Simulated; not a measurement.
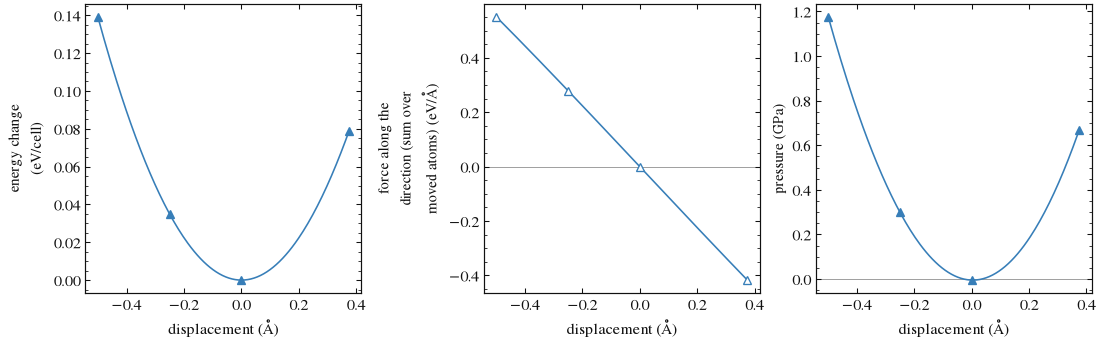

Energy change, force along the direction (sum over moved atoms) and pressure against displacement for RbAu, space group Pm-3m (No. 221).

The energy rises on both sides of the starting structure, which is therefore the lowest of these points. The energy change is 0.1392 eV/cell at displacement −0.500 Å and 0.0786 eV/cell at 0.375 Å; the lowest computed point is at displacement 0.000 Å (0.0000 eV/cell), and no other minimum shows. The force along the direction (sum over moved atoms) falls from 0.5507 eV/Å at displacement −0.500 Å to −0.4171 eV/Å at 0.375 Å, and changes sign near 0.00 Å. The pressure goes from 1.176 GPa at displacement −0.500 Å to 0.670 GPa at 0.375 Å, not monotonically, with a low of −0.005 GPa at 0.000 Å.

Method: all atoms of one element of a crystal moved along a line, all else fixed, by plane-wave density functional theory with PAW datasets, free energies less that of the undisturbed cell, pressure positive in compression; scalar-relativistic. Level: r2SCAN, no spin polarisation.

- wave cutoff: 500 eV
- k mesh: 8×8×8
- occupations: Gaussian
- smearing width: 0.05 eV
- k shift: (0, 0, 0) (mesh steps)
- start: as given
- moved element: Au
- direction: (0, 1, 0) (Cartesian unit vector)

Structure:
```xyz
2
Lattice="4.0980 0.0000 0.0000 0.0000 4.0980 0.0000 0.0000 0.0000 4.0980" Properties=species:S:1:pos:R:3 pbc="T T T"
Rb    2.0490    2.0490    2.0490
Au    0.0000    0.0000    0.0000
```

Keep in mind: reference crystal is not relaxed.

Run times: 4 of the runs behind this (r2SCAN single point; inputs of 2 atoms) needed 11 to 34 s of wall time each, on one thread of Arm Neoverse N1. Launch command: `dft run input.yaml --threads 1 --pin off --max-ram 1228MiB --backend cpu --events-out ev --progress --plain --runs-dir out`. The hosts were shared, so the times are rough. The program was a development build.
